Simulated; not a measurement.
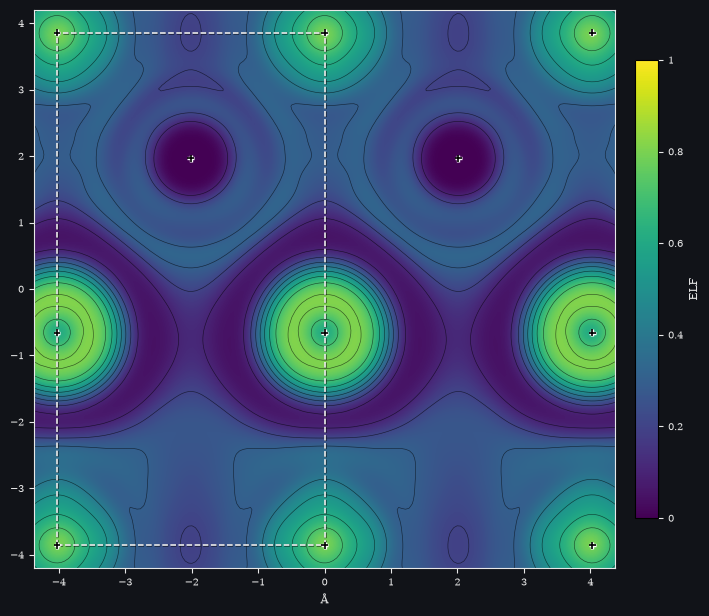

The electron localisation function on a plane through atoms (crosses mark nuclei in the plane).

Theory: DFT, PBE+U, PAW, plane waves, scalar-relativistic.

Candidates:
A. YbInAu, a = 7.71 Å, b = 7.71 Å, c = 4.03 Å, α = 90.00°, β = 90.00°, γ = 120.00°. Space group P-62m; not relaxed (largest force 0.7 eV/Å); computed pressure about 5 GPa in this cell; Hubbard U of 4.9 eV on Yb f only; the program warned that a starting moment wasn't kept; spin-polarised, but the moments vanished.
B. NdS₂, a = 4.02 Å, b = 4.02 Å, c = 8.03 Å, α = 90.00°, β = 90.00°, γ = 90.00°. Space group P4/nmm; not relaxed (largest force 0.5 eV/Å); computed without spin polarisation; Hubbard U of 3.9 eV on Nd f only.
C. CuO, a = 4.67 Å, b = 3.43 Å, c = 5.12 Å, α = 90.00°, β = 99.53°, γ = 90.00°. Space group C2/c; computed pressure about 8 GPa in this cell; computed without spin polarisation; Hubbard U of 4 eV on Cu d only.

> Which candidate gave the map?

Candidate A: YbInAu on the (11̄0) plane of the conventional cell, which holds Au, In and Yb. In–Au (2.76 Å): the ELF is about 0.30 at the midpoint (no shared electron pair shows on this line). Yb–In (3.30 Å): the ELF is about 0.20 at the midpoint and 0.05 at its lowest between the atoms: no shared electron pair shows on this line.

Timing: 3 timed runs behind this (inputs of 4 to 9 atoms) took 1.4 to 35 s of wall time each, on 2 to 4 threads of various AMD EPYC, Arm Neoverse and Intel Xeon processors. Launch command of the longest: `dft run input.yaml --threads 4 --pin off --max-ram 9216MiB --backend cpu --events-out ev --progress --plain --runs-dir out`. The hosts were shared, so the times are rough. The program was a development build.
